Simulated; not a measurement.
The input:

```
crystal:
  lattice:
    - [1.9361966796, -5.1305037838, 0.0]
    - [1.9361966796, 5.1305037838, 0.0]
    - [0.0, 0.0, 10.2961615772]
  atoms:
    - { symbol: Ta, position: [0.8032760164, 0.1967239836, 0.25] }
    - { symbol: Ta, position: [0.1967239836, 0.8032760164, 0.75] }
    - { symbol: Ta, position: [0.8666437861, 0.1333562139, 0.5599575377] }
    - { symbol: Ta, position: [0.1333562139, 0.8666437861, 0.0599575377] }
    - { symbol: Ta, position: [0.1333562139, 0.8666437861, 0.4400424623] }
    - { symbol: Ta, position: [0.8666437861, 0.1333562139, 0.9400424623] }
    - { symbol: "N", position: [0.2369645001, 0.7630354999, 0.25] }
    - { symbol: "N", position: [0.7630354999, 0.2369645001, 0.75] }
    - { symbol: "N", position: [0.9530313278, 0.0469686722, 0.1187605792] }
    - { symbol: "N", position: [0.0469686722, 0.9530313278, 0.6187605792] }
    - { symbol: "N", position: [0.0469686722, 0.9530313278, 0.8812394208] }
    - { symbol: "N", position: [0.9530313278, 0.0469686722, 0.3812394208] }
    - { symbol: "N", position: [0.6921007171, 0.3078992829, 0.0740572603] }
    - { symbol: "N", position: [0.3078992829, 0.6921007171, 0.5740572603] }
    - { symbol: "N", position: [0.3078992829, 0.6921007171, 0.9259427397] }
    - { symbol: "N", position: [0.6921007171, 0.3078992829, 0.4259427397] }
basis:
  ecutwfc: 500
kpoints:
  mp_grid: { grid: [8, 8, 4] }
  band_path:
    path:
      - [[0.0, 0.0, 0.0], [-0.5, 0.5, 0.0], [-0.28560565, 0.71439435, 0.0]]
      - [[0.28560565, 0.28560565, 0.0], [0.0, 0.0, 0.0], [0.0, 0.0, 0.5], [0.28560565, 0.28560565, 0.5]]
      - [[-0.28560565, 0.71439435, 0.5], [-0.5, 0.5, 0.5], [-0.5, 0.5, 0.0]]
      - [[0.0, 0.0, 0.0], [0.0, 0.5, 0.0], [0.0, 0.5, 0.5], [0.0, 0.0, 0.5], [-0.5, 0.5, 0.5]]
    npoints: 10
hamiltonian:
  xc: r2scan
scf:
  occupations: { method: gaussian, width: 0.02 }
  n_extra_bands: 40
output:
  forces: true
  stress: true
  eigenvalues: true
  populations: true
  dos: { projected: true, de: 0.02, nscf_kmesh: { grid: [12, 12, 6] } }
  bader: false
  write_density: true
  write_potential: true
  elf: true
  volumetric_format: npy
```

Launched with:
```bash
dft run input.yaml --threads 4 --pin off --max-ram 10240MiB --backend cpu --events-out ev --progress --plain --runs-dir out
```

What does the calculation give for the electronic structure? The path is Γ–Y–C0|Σ0–Γ–Z–A0|E0–T–Y|Γ–S–R–Z–T.

The bands leave a gap. The gap along this path is 1.60 eV and indirect, from the valence-band top between Σ0 and Γ to the conduction-band bottom at Y; the smallest direct gap is 1.84 eV, between Γ and Y. The top valence band spans 1.1 eV and the lowest conduction band 1.3 eV. The direct gaps are 2.54 eV at T, 1.92 eV at Y and 2.55 eV at S. By projected weight, the top eV of the valence band is N almost alone; the bottom eV of the conduction band is Ta (85 %) and N (15 %).

Spin-orbit coupling is left out, which matters for Ta.

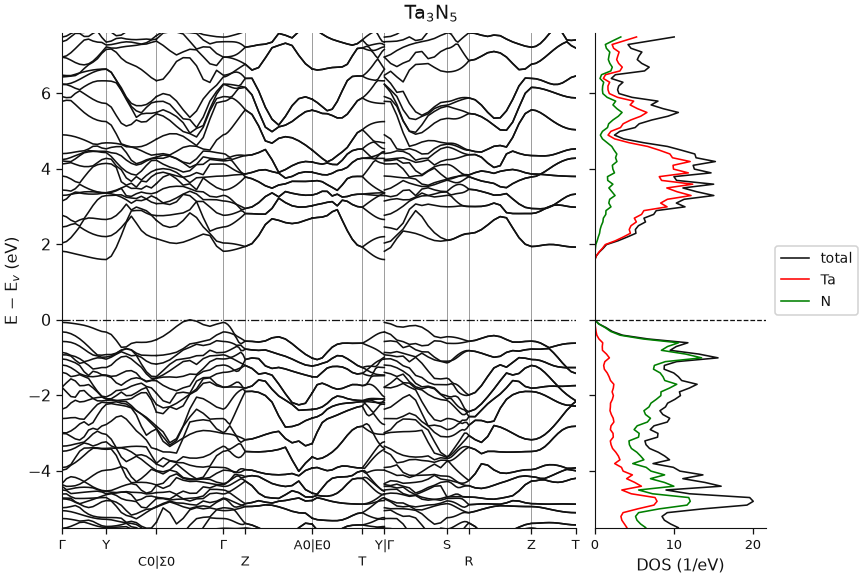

Band structure and density of states. Energies are counted from the top of the valence band. The partial curves are projected on Löwdin-orthogonalised atomic shells.

Run time: the r2SCAN single point behind this (16 atoms in its input) needed 2.9 min on 4 threads of Intel Xeon at 2.7 GHz, with a peak memory of 3.2 GiB. The host was shared with other jobs. The program was a development build.
